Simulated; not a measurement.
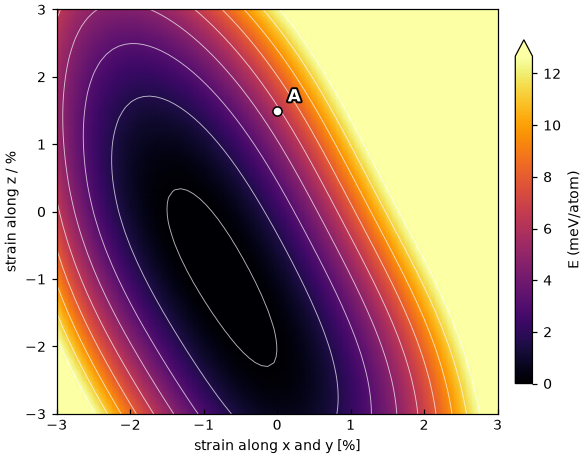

Al (Fm-3m, No. 225; 1 atom in the cell). The cell is strained homogeneously, by one strain along x and y and another along z, with fractional coordinates fixed (x, y and z along the cube axes). First axis: strain along x and y. Second axis: strain along z. The grid has 5 × 5 points. Points are written as (first, second). All energies are given in meV/atom relative to the lowest grid point. The reference cell is the one listed in the database, not relaxed at this level. All numbers below come from DFT PBEsol, scalar-relativistic, plane waves, PAW. Settings: cutoff 420 eV, k-mesh 20×20×20, gaussian smearing 0.15 eV, no spin polarisation.

The picture shows a smooth colour map with a few white contour lines, one colour for all values above the top of the scale, the point A. Between grid points the surface is interpolated.

> Which way does the force act at A, and how strong is it?

A, at (0.0 %, 1.5 %), is not a stationary point. The computed force is 5.9 meV/atom for each 1 % towards smaller values of strain along x and y and 3.4 meV/atom for each 1 % towards smaller values of strain along z.
